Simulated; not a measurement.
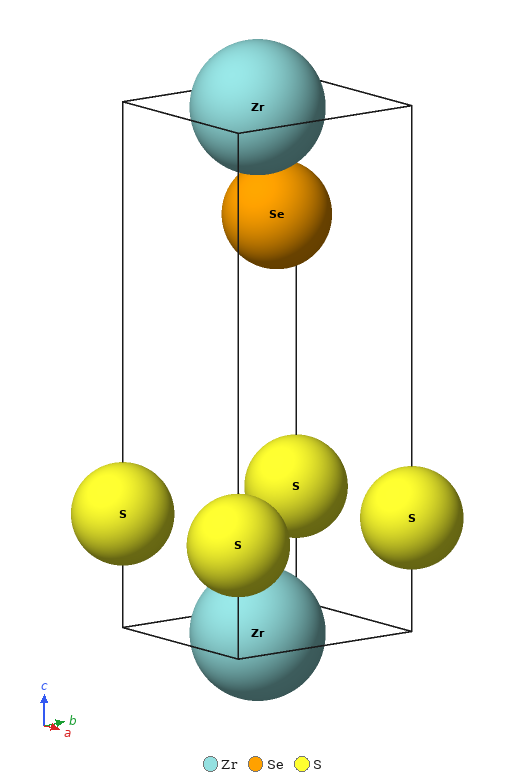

View slightly off an axis, drawn as a spheres-only model. Lines trace the edges of the simulation cell.

```
CELL_PARAMETERS angstrom
3.74104 0.00000 0.00000
-1.87052 3.23983 0.00000
0.00000 0.00000 6.80647
ATOMIC_POSITIONS crystal
Zr 0.66667 0.33333 0.01231
Se 0.33333 0.66667 0.77144
S 0.00000 0.00000 0.21625
```

Setup: unnamed code, DFT PBE, scalar-relativistic, plane waves, PAW; plane-wave cutoff 420 eV, 12×12×4 k-points, Gaussian smearing of 0.02 eV, no spin polarisation.

State the Bader charges by element.

Answer. Zr +2.00 e; Se -0.93 e; S -1.07 e.

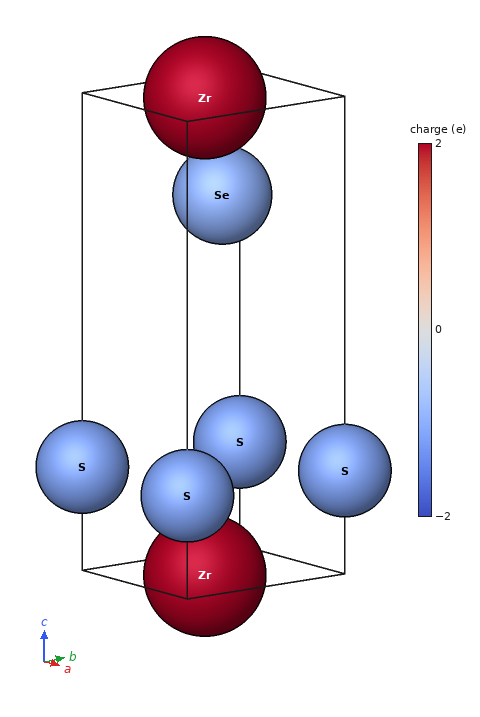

The atoms coloured by those charges.

Origin of the cell: a structure listed in the Materials Project. Earlier steps of the study may have refined or changed the cell and positions. A calculation with the program used it as input.

A run of the PBE single point behind this (3 atoms in its input) took 1.7 min (wall time) on one thread of Intel Xeon Platinum 8259CL (Skylake/Cascade Lake), with a peak memory of 0.57 GiB. The host was shared, and the program was a development build.
